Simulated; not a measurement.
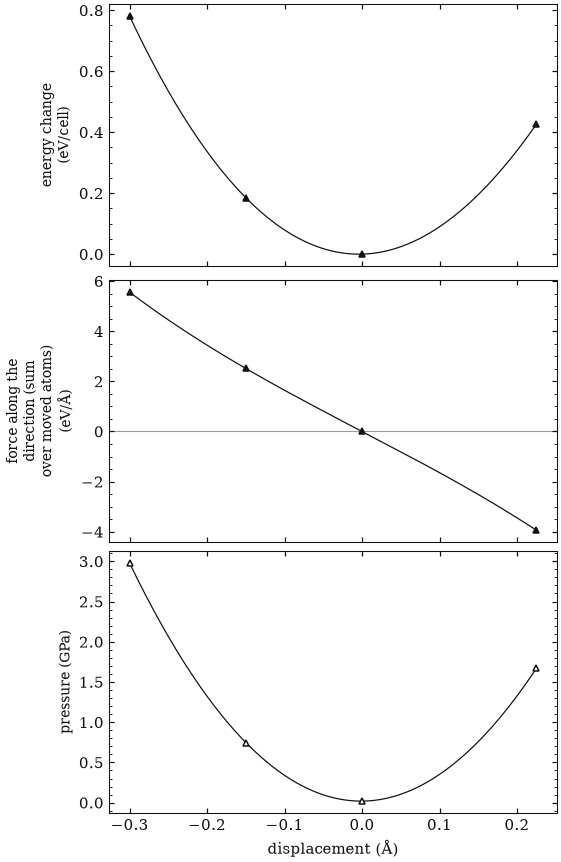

Computed with an electronic-structure code: all atoms of one element of a crystal moved along a line, all else fixed, by plane-wave density functional theory with PAW datasets, free energies less that of the undisturbed cell, pressure positive in compression; scalar-relativistic. Level: r2SCAN, no spin polarisation.

- wave cutoff: 500 eV
- k mesh: 12×12×10
- occupations: Gaussian
- smearing width: 0.15 eV
- k shift: (0, 0, 0) (mesh steps)
- start: relaxed
- moved element: Ti
- direction: (0, 0, 1) (Cartesian unit vector)

Starting cell:
```
CELL_PARAMETERS angstrom
5.62856 0.00000 0.00000
-2.81428 4.87448 0.00000
0.00000 0.00000 4.50395
ATOMIC_POSITIONS crystal
Ti 0.34370 0.17185 0.75000
Ti 0.82815 0.17185 0.75000
Ti 0.82815 0.65630 0.75000
Ti 0.65630 0.82815 0.25000
Ti 0.17185 0.82815 0.25000
Ti 0.17185 0.34370 0.25000
Si 0.33333 0.66667 0.75000
Si 0.66667 0.33333 0.25000
```

Energy change, force along the direction (sum over moved atoms) and pressure against displacement for Ti₃Si, space group P6_3/mmc (No. 194).

The energy rises on both sides of the starting structure, which is therefore the lowest of these points. The energy change is 0.7805 eV/cell at displacement −0.300 Å and 0.4259 eV/cell at 0.225 Å; the lowest computed point is at displacement 0.000 Å (0.0000 eV/cell), and no other minimum shows. The force along the direction (sum over moved atoms) falls from 5.55 eV/Å at displacement −0.300 Å to −3.94 eV/Å at 0.225 Å, and changes sign near 0.00 Å. The pressure goes from 2.977 GPa at displacement −0.300 Å to 1.668 GPa at 0.225 Å, not monotonically, with a low of 0.019 GPa at 0.000 Å.

Time and hardware: 4 of the runs behind this (r2SCAN single point; inputs of 8 atoms) took 34 to 66 s of wall time each, on 2 threads of Arm Neoverse V2. Launch command: `dft run input.yaml --threads 2 --pin off --max-ram 5120MiB --backend cpu --events-out ev --progress --plain --runs-dir out`. The hosts were shared, so the times are rough. The program was a development build.
